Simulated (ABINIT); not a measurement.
# CuAu: geometry relaxation (part 4 of 4)

CuAu (P4/mmm, 2 atoms in the cell); Kohn-Sham DFT of a periodic cell, LDA, JTH PAW LDA v2.0, no spin polarisation (ABINIT 10.8.3); cutoff 707.5 eV, 9×9×7 k-mesh, fermi-dirac of 0.05 eV. The structure derives from an entry of the Crystallography Open Database.

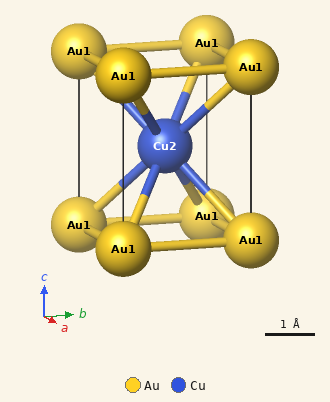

*The geometry at step 4 of the log (ball-and-stick view of the cell of the calculation, seen slightly off an axis; atoms are numbered from 1 in the order of the input).*

**Output, continued**
```
 Cartesian coordinates (xcart) [bohr]
  0.00000000000000E+00  0.00000000000000E+00  0.00000000000000E+00
  2.61967736586143E+00  2.61967736586143E+00  3.39439909152001E+00
 Reduced coordinates (xred)
  0.00000000000000E+00  0.00000000000000E+00  0.00000000000000E+00
  5.00000000000000E-01  5.00000000000000E-01  5.00000000000000E-01
 Cartesian forces (fcart) [Ha/bohr]; max,rms= 0.00000E+00 0.00000E+00 (free atoms)
 -0.00000000000000E+00 -0.00000000000000E+00 -0.00000000000000E+00
 -0.00000000000000E+00 -0.00000000000000E+00 -0.00000000000000E+00
 Gradient of E wrt nuclear positions in reduced coordinates (gred)
  0.00000000000000E+00  0.00000000000000E+00  0.00000000000000E+00
  0.00000000000000E+00  0.00000000000000E+00  0.00000000000000E+00
 Scale of Primitive Cell (acell) [bohr]
  5.23935473172285E+00  5.23935473172285E+00  6.78879818304001E+00
 Real space primitive translations (rprimd) [bohr]
  5.23935473172285E+00  0.00000000000000E+00  0.00000000000000E+00
  0.00000000000000E+00  5.23935473172285E+00  0.00000000000000E+00
  0.00000000000000E+00  0.00000000000000E+00  6.78879818304001E+00
 Unitary Cell Volume (ucvol) [Bohr^3]=  1.86358199170093E+02
 Angles (23,13,12)= [degrees]
  9.00000000000000E+01  9.00000000000000E+01  9.00000000000000E+01
 Lengths [Bohr]
  5.23935473172285E+00  5.23935473172285E+00  6.78879818304001E+00
 Stress tensor in cartesian coordinates (strten) [Ha/bohr^3]
  4.44609795073603E-06  0.00000000000000E+00  0.00000000000000E+00
  0.00000000000000E+00  4.44609795077072E-06  0.00000000000000E+00
  0.00000000000000E+00  0.00000000000000E+00  5.18163444084702E-06
 Total energy (etotal) [Ha]= -2.32435141685982E+02

 Difference of energy with previous step (new-old):
           Absolute (Ha)=-2.41955E-06
           Relative     =-1.04096E-08

--- Iteration: ( 8/60) Internal Cycle: (1/1)
--------------------------------------------------------------------------------

---SELF-CONSISTENT-FIELD CONVERGENCE--------------------------------------------

--- !BeginCycle
iteration_state: {dtset: 1, itime: 8, icycle: 1, }
solver: {iscf: 17, nstep: 100, nline: 4, wfoptalg: 10, }
tolerances: {tolvrs: 1.00E-09, }
...

     iter   Etot(hartree)      deltaE(h)  residm     nres2
 ETOT  1  -232.43517766960    -2.324E+02 1.760E+02 1.995E-02
 ETOT  2  -232.43533445815    -1.568E-04 5.122E-01 1.007E-01
 ETOT  3  -232.43513122179     2.032E-04 3.488E-01 2.755E-04
 ETOT  4  -232.43514271870    -1.150E-05 2.643E-02 4.856E-04
 ETOT  5  -232.43514194427     7.744E-07 1.681E-03 1.618E-04
 ETOT  6  -232.43514218200    -2.377E-07 6.696E-05 1.306E-04
 ETOT  7  -232.43514202210     1.599E-07 5.399E-05 1.785E-05
 ETOT  8  -232.43514200434     1.775E-08 4.562E-05 3.408E-06
 ETOT  9  -232.43514203178    -2.744E-08 3.707E-05 1.137E-05
 ETOT 10  -232.43514202905     2.726E-09 3.175E-05 5.030E-06
 ETOT 11  -232.43514202714     1.914E-09 2.554E-05 3.699E-06
 ETOT 12  -232.43514202693     2.063E-10 2.198E-05 3.300E-06
 ETOT 13  -232.43514202751    -5.780E-10 1.756E-05 3.633E-06
 ETOT 14  -232.43514202611     1.398E-09 1.517E-05 3.046E-06
 ETOT 15  -232.43514202418     1.931E-09 1.206E-05 2.050E-06
 ETOT 16  -232.43514202272     1.458E-09 1.044E-05 1.166E-06
 ETOT 17  -232.43514202041     2.307E-09 8.266E-06 2.629E-09
 ETOT 18  -232.43514202150    -1.091E-09 7.176E-06 1.412E-07
 ETOT 19  -232.43514202131     1.937E-10 5.663E-06 4.130E-08
 ETOT 20  -232.43514202126     5.443E-11 4.930E-06 1.454E-09
 ETOT 21  -232.43514202131    -4.911E-11 3.878E-06 7.337E-09
 ETOT 22  -232.43514202130     9.322E-12 3.384E-06 2.280E-09
 ETOT 23  -232.43514202129     4.377E-12 2.656E-06 6.355E-11

 At SCF step   23       nres2   =  6.35E-11 < tolvrs=  1.00E-09 =>converged.

 Cartesian components of stress tensor (hartree/bohr^3)
  sigma(1 1)=  8.05366445E-07  sigma(3 2)=  0.00000000E+00
  sigma(2 2)=  8.05366445E-07  sigma(3 1)=  0.00000000E+00
  sigma(3 3)=  4.37227273E-07  sigma(2 1)=  0.00000000E+00

--- !ResultsGS
iteration_state: {dtset: 1, itime: 8, icycle: 1, }
comment   : Summary of ground state results
lattice_vectors:
- [  5.2390752,   0.0000000,   0.0000000, ]
- [  0.0000000,   5.2390752,   0.0000000, ]
- [  0.0000000,   0.0000000,   6.7852519, ]
lattice_lengths: [   5.23908,    5.23908,    6.78525, ]
lattice_angles: [ 90.000,  90.000,  90.000, ] # degrees, (23, 13, 12)
lattice_volume:   1.8624098E+02
convergence: {deltae:  4.377E-12, res2:  6.355E-11, residm:  2.656E-06, diffor: null, }
etotal    :  -2.32435142E+02
entropy   :   0.00000000E+00
fermie    :   2.99839880E-01
cartesian_stress_tensor: # hartree/bohr^3
- [  8.05366445E-07,   0.00000000E+00,   0.00000000E+00, ]
- [  0.00000000E+00,   8.05366445E-07,   0.00000000E+00, ]
- [  0.00000000E+00,   0.00000000E+00,   4.37227273E-07, ]
pressure_GPa:  -2.0084E-02
xred      :
- [  0.0000E+00,   0.0000E+00,   0.0000E+00, Au]
- [  5.0000E-01,   5.0000E-01,   5.0000E-01, Cu]
cartesian_forces: # hartree/bohr
- [ -0.00000000E+00,  -0.00000000E+00,  -0.00000000E+00, ]
- [ -0.00000000E+00,  -0.00000000E+00,  -0.00000000E+00, ]
force_length_stats: {min:   0.00000000E+00, max:   0.00000000E+00, mean:   0.00000000E+00, }
...

 Integrated electronic density in atomic spheres:
 ------------------------------------------------
 Atom  Sphere_radius  Integrated_density
    1        2.50870          9.62800046
    2        2.00090         17.37834330

---OUTPUT-----------------------------------------------------------------------

 Cartesian coordinates (xcart) [bohr]
  0.00000000000000E+00  0.00000000000000E+00  0.00000000000000E+00
  2.61953761855091E+00  2.61953761855091E+00  3.39262596804236E+00
 Reduced coordinates (xred)
  0.00000000000000E+00  0.00000000000000E+00  0.00000000000000E+00
  5.00000000000000E-01  5.00000000000000E-01  5.00000000000000E-01
 Cartesian forces (fcart) [Ha/bohr]; max,rms= 0.00000E+00 0.00000E+00 (free atoms)
 -0.00000000000000E+00 -0.00000000000000E+00 -0.00000000000000E+00
 -0.00000000000000E+00 -0.00000000000000E+00 -0.00000000000000E+00
 Gradient of E wrt nuclear positions in reduced coordinates (gred)
  0.00000000000000E+00  0.00000000000000E+00  0.00000000000000E+00
  0.00000000000000E+00  0.00000000000000E+00  0.00000000000000E+00
 Scale of Primitive Cell (acell) [bohr]
  5.23907523710182E+00  5.23907523710182E+00  6.78525193608473E+00
 Real space primitive translations (rprimd) [bohr]
  5.23907523710182E+00  0.00000000000000E+00  0.00000000000000E+00
  0.00000000000000E+00  5.23907523710182E+00  0.00000000000000E+00
  0.00000000000000E+00  0.00000000000000E+00  6.78525193608473E+00
 Unitary Cell Volume (ucvol) [Bohr^3]=  1.86240979990804E+02
 Angles (23,13,12)= [degrees]
  9.00000000000000E+01  9.00000000000000E+01  9.00000000000000E+01
 Lengths [Bohr]
  5.23907523710182E+00  5.23907523710182E+00  6.78525193608473E+00
 Stress tensor in cartesian coordinates (strten) [Ha/bohr^3]
  8.05366444714406E-07  0.00000000000000E+00  0.00000000000000E+00
  0.00000000000000E+00  8.05366444728284E-07  0.00000000000000E+00
  0.00000000000000E+00  0.00000000000000E+00  4.37227273261676E-07
 Total energy (etotal) [Ha]= -2.32435142021292E+02

 Difference of energy with previous step (new-old):
           Absolute (Ha)=-3.35310E-07
           Relative     =-1.44260E-09

 At Broyd/MD step   8, gradients are converged :
  max grad (force/stress) = 8.0537E-05 < tolmxf= 1.0000E-04 ha/bohr (free atoms)

================================================================================

 ----iterations are completed or convergence reached----

 Mean square residual over all n,k,spin=   35.142E-10; max=  26.556E-07
 reduced coordinates (array xred) for    2 atoms
       0.000000000000      0.000000000000      0.000000000000
       0.500000000000      0.500000000000      0.500000000000
 rms dE/dt=  0.0000E+00; max dE/dt=  0.0000E+00; dE/dt below (all hartree)
    1       0.000000000000      0.000000000000      0.000000000000
    2       0.000000000000      0.000000000000      0.000000000000

 cartesian coordinates (angstrom) at end:
    1      0.00000000000000     0.00000000000000     0.00000000000000
    2      1.38619960989984     1.38619960989984     1.79530034618780

 cartesian forces (hartree/bohr) at end:
    1     -0.00000000000000    -0.00000000000000    -0.00000000000000
    2     -0.00000000000000    -0.00000000000000    -0.00000000000000
 frms,max,avg= 0.0000000E+00 0.0000000E+00   0.000E+00  0.000E+00  0.000E+00 h/b

 cartesian forces (eV/Angstrom) at end:
    1     -0.00000000000000    -0.00000000000000    -0.00000000000000
    2     -0.00000000000000    -0.00000000000000    -0.00000000000000
 frms,max,avg= 0.0000000E+00 0.0000000E+00   0.000E+00  0.000E+00  0.000E+00 e/A
 length scales=  5.239075237102  5.239075237102  6.785251936085 bohr
              =  2.772399219800  2.772399219800  3.590600692376 angstroms
 Fermi (or HOMO) energy (hartree) =   0.29984   Average Vxc (hartree)=  -0.45156
 Eigenvalues (hartree) for nkpt=  60  k points:
 kpt#   1, nband= 19, wtk=  0.00176, kpt=  0.0000  0.0000  0.0000 (reduced coord)
  -3.80122   -2.25172   -2.25115   -2.25115   -0.08040    0.04206    0.04808    0.14205
   0.14205    0.18415    0.18997    0.21839    0.23582    0.24488    0.24488    0.37965
   0.61922    0.67081    0.67081
      occupation numbers for kpt#   1
   2.00000    2.00000    2.00000    2.00000    2.00000    2.00000    2.00000    2.00000
   2.00000    2.00000    2.00000    2.00000    2.00000    2.00000    2.00000    0.00000
   0.00000    0.00000    0.00000
 prteigrs : prtvol=0 or 1, do not print more k-points.

 Fermi (or HOMO) energy (eV) =   8.15906   Average Vxc (eV)= -12.28760
 Eigenvalues (   eV  ) for nkpt=  60  k points:
 kpt#   1, nband= 19, wtk=  0.00176, kpt=  0.0000  0.0000  0.0000 (reduced coord)
-103.43642  -61.27230  -61.25688  -61.25688   -2.18776    1.14452    1.30832    3.86542
   3.86542    5.01098    5.16938    5.94266    6.41692    6.66342    6.66342   10.33092
  16.84983   18.25380   18.25380
 prteigrs : prtvol=0 or 1, do not print more k-points.

--- !EnergyTerms
iteration_state     : {dtset: 1, itime: 8, icycle: 1, }
comment             : Components of total free energy in Hartree
kinetic             :  2.02783332251733E+01
hartree             :  5.34276861673327E+01
xc                  : -5.79190056026734E+00
Ewald energy        : -1.48695164310168E+02
psp_core            :  1.13340419625789E+01
local_psp           : -1.33407355748512E+02
PAW spherical_terms : -2.95806483055391E+01
internal            : -2.32435007569402E+02
'-kT*entropy'       : -1.26194517306659E-04
total_energy        : -2.32435133763919E+02
total_energy_eV     : -6.32488220198625E+03
...

--- !EnergyTermsDC
iteration_state     : {dtset: 1, itime: 8, icycle: 1, }
comment             : '"Double-counting" decomposition of free energy'
band_energy         : -1.76720905227966E+01
Ewald energy        : -1.48695164310168E+02
psp_core            :  1.13340419625789E+01
xc_dc               : -5.20219377755102E+01
PAW spherical_terms : -2.53798651808792E+01
internal            : -2.32435015826775E+02
'-kT*entropy'       : -1.26194517306659E-04
total_energy_dc     : -2.32435142021292E+02
total_energy_dc_eV  : -6.32488242668083E+03
...

--- !EnergyTermsWithPAWCore
iteration_state     : {dtset: 1, itime: 8, icycle: 1, }
comment             : 'Components of total free energy, including PAW core contributions'
Total energy        : -2.06539713079292E+04
Total energy DC     : -2.06539713161866E+04
Total energy (eV)   : -5.62023190773471E+05
Total energy DC (eV): -5.62023190998165E+05
...

 Cartesian components of stress tensor (hartree/bohr^3)
  sigma(1 1)=  8.05366445E-07  sigma(3 2)=  0.00000000E+00
  sigma(2 2)=  8.05366445E-07  sigma(3 1)=  0.00000000E+00
  sigma(3 3)=  4.37227273E-07  sigma(2 1)=  0.00000000E+00

-Cartesian components of stress tensor (GPa)         [Pressure= -2.0084E-02 GPa]
- sigma(1 1)=  2.36946989E-02  sigma(3 2)=  0.00000000E+00
- sigma(2 2)=  2.36946989E-02  sigma(3 1)=  0.00000000E+00
- sigma(3 3)=  1.28636705E-02  sigma(2 1)=  0.00000000E+00

== END DATASET(S) ==============================================================
================================================================================

 -outvars: echo values of variables after computation  --------
            acell      5.2390752371E+00  5.2390752371E+00  6.7852519361E+00 Bohr
           etotal     -2.3243514202E+02
            fcart     -0.0000000000E+00 -0.0000000000E+00 -0.0000000000E+00
                      -0.0000000000E+00 -0.0000000000E+00 -0.0000000000E+00
           strten      8.0536644471E-07  8.0536644473E-07  4.3722727326E-07
                       0.0000000000E+00  0.0000000000E+00  0.0000000000E+00
           xangst      0.0000000000E+00  0.0000000000E+00  0.0000000000E+00
                       1.3861996099E+00  1.3861996099E+00  1.7953003462E+00
             xred      0.0000000000E+00  0.0000000000E+00  0.0000000000E+00
                       5.0000000000E-01  5.0000000000E-01  5.0000000000E-01
 Calculation completed.
```

**Trajectory as extended XYZ (Å, eV, eV/Å), 8 frames, from step=0 to step=7**
```
2
Lattice="2.8107 0.0000 0.0000 0.0000 2.8107 0.0000 0.0000 0.0000 3.6850" Properties=species:S:1:pos:R:3:forces:R:3 step=0 energy=-6324.83728
Au    0.0000    0.0000    0.0000    0.0000   0.0000   0.0000
Cu    1.4054    1.4054    1.8425    0.0000   0.0000   0.0000
2
Lattice="2.7854 0.0000 0.0000 0.0000 2.7854 0.0000 0.0000 0.0000 3.6505" Properties=species:S:1:pos:R:3:forces:R:3 step=1 energy=-6324.87115
Au    0.0000    0.0000    0.0000    0.0000   0.0000   0.0000
Cu    1.3927    1.3927    1.8253    0.0000   0.0000   0.0000
2
Lattice="2.7606 0.0000 0.0000 0.0000 2.7606 0.0000 0.0000 0.0000 3.6131" Properties=species:S:1:pos:R:3:forces:R:3 step=2 energy=-6324.88173
Au    0.0000    0.0000    0.0000    0.0000   0.0000   0.0000
Cu    1.3803    1.3803    1.8065    0.0000   0.0000   0.0000
2
Lattice="2.7638 0.0000 0.0000 0.0000 2.7638 0.0000 0.0000 0.0000 3.6144" Properties=species:S:1:pos:R:3:forces:R:3 step=3 energy=-6324.88195
Au    0.0000    0.0000    0.0000    0.0000   0.0000   0.0000
Cu    1.3819    1.3819    1.8072    0.0000   0.0000   0.0000
2
Lattice="2.7658 0.0000 0.0000 0.0000 2.7658 0.0000 0.0000 0.0000 3.6118" Properties=species:S:1:pos:R:3:forces:R:3 step=4 energy=-6324.88207
Au    0.0000    0.0000    0.0000    0.0000   0.0000   0.0000
Cu    1.3829    1.3829    1.8059    0.0000   0.0000   0.0000
2
Lattice="2.7712 0.0000 0.0000 0.0000 2.7712 0.0000 0.0000 0.0000 3.5992" Properties=species:S:1:pos:R:3:forces:R:3 step=5 energy=-6324.88235
Au    0.0000    0.0000    0.0000    0.0000   0.0000   0.0000
Cu    1.3856    1.3856    1.7996    0.0000   0.0000   0.0000
2
Lattice="2.7725 0.0000 0.0000 0.0000 2.7725 0.0000 0.0000 0.0000 3.5925" Properties=species:S:1:pos:R:3:forces:R:3 step=6 energy=-6324.88242
Au    0.0000    0.0000    0.0000    0.0000   0.0000   0.0000
Cu    1.3863    1.3863    1.7962    0.0000   0.0000   0.0000
2
Lattice="2.7724 0.0000 0.0000 0.0000 2.7724 0.0000 0.0000 0.0000 3.5906" Properties=species:S:1:pos:R:3:forces:R:3 step=7 energy=-6324.88243
Au    0.0000    0.0000    0.0000    0.0000   0.0000   0.0000
Cu    1.3862    1.3862    1.7953    0.0000   0.0000   0.0000
```

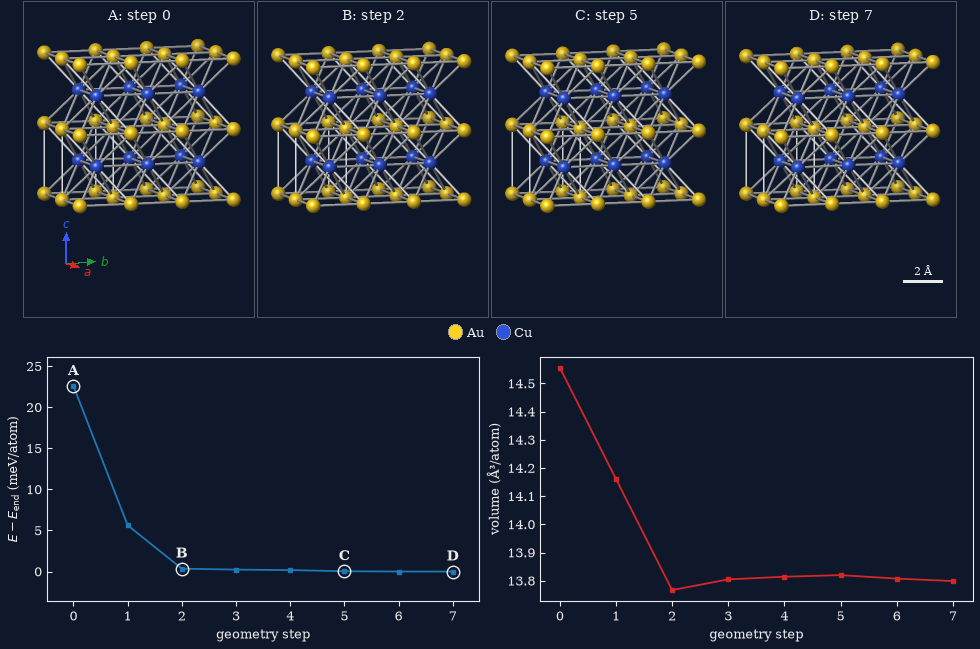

*Frames of the relaxation (ball-and-stick view of the cell of the calculation, repeated 2 × 3 × 2, seen slightly off an axis) above the curves, on which the letters mark them (steps are counted from 0).*

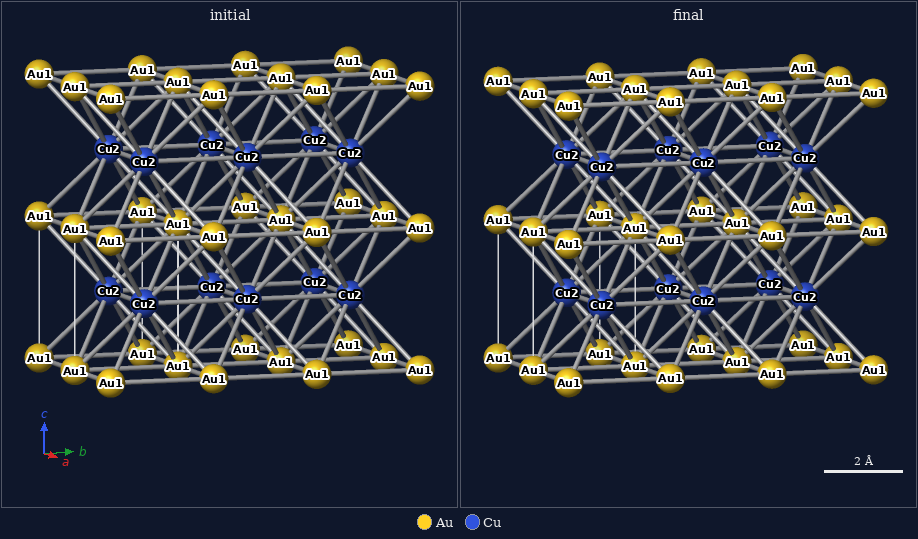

*Before (left) and after (right) the relaxation, at one scale (ball-and-stick view of the cell of the calculation, repeated 2 × 3 × 2, seen slightly off an axis).*

The atoms keep their places relative to the cell (all moves are under 0.005 Å). Cell: a = b 2.811 → 2.772 Å (−1.4 %), c 3.685 → 3.591 Å (−2.6 %). Volume −5.2 %. Among the contacts that change: Au1–Cu2 2.710 → 2.658 Å, Au1–Au1 2.811 → 2.772 Å, Cu2–Cu2 2.811 → 2.772 Å. The space group stays P4/mmm (No. 123). After 7 geometry steps the energy has fallen by 22.6 meV per atom. All forces vanish by symmetry, so only the cell relaxes. (Atoms are counted from 1 in the order of the input.)

This output came from the following input.

**The input**
```
# Pseudopotentials
pp_dirpath "./"
pseudos "Au.LDA_PW-JTH.xml, Cu.LDA_PW-JTH.xml"

# Structure
acell 3*1.0 Angstrom
rprim
     2.8107494552     0.0000000000     0.0000000000
     0.0000000000     2.8107494552     0.0000000000
     0.0000000000     0.0000000000     3.6850000000
ntypat 2
znucl 79 29
natom 2
typat 1 2
xred
     0.0000000000     0.0000000000     0.0000000000
     0.5000000000     0.5000000000     0.5000000000
chkprim 0
chksymtnons 0
tolsym 1.0e-6

# Plane-wave basis
ecut 26.0
pawecutdg 48.0
pawovlp -1

# k points
kptopt 1
ngkpt 9 9 7
nshiftk 1
shiftk 0.0 0.0 0.0

# Exchange and correlation
ixc 7

# Bands and occupations
nband 19
occopt 3
tsmear 0.00183747

# SCF cycle
nstep 100
tolvrs 1.0e-9

# Output
iomode 3
prtwf 0
prtden 0
prteig 0
prtebands 0
enunit 2

# Relaxation
ionmov 2
ntime 60
tolmxf 0.0001
optcell 2
dilatmx 1.08
ecutsm 0.5
```

Launch command:
```bash
abinit run.abi > log 2>&1
```

**Key numbers**

| quantity | value |
| --- | --- |
| outcome | converged |
| space group (tolerance 0.01 Å) | P4/mmm (123) |
| electrons treated | 30 |
| free energy | −6324.8824 eV |
| Fermi energy | 8.159 eV |
| gap on the k-point mesh | none (metallic) |
| pressure | −0.02 GPa |
| final volume | 27.60 Å³ |
| largest force (length of the vector) at the end | under 0.001 eV/Å |
| final cell | a = 2.772 Å, b = 2.772 Å, c = 3.591 Å, α = 90.00°, β = 90.00°, γ = 90.00° |
| hardware | 1 thread of Arm Neoverse V2, 24 GiB of memory available, shared host |
| wall time | 11 min |
| peak memory | 0.15 GiB |

Spin–orbit coupling is left out, which matters for Au.
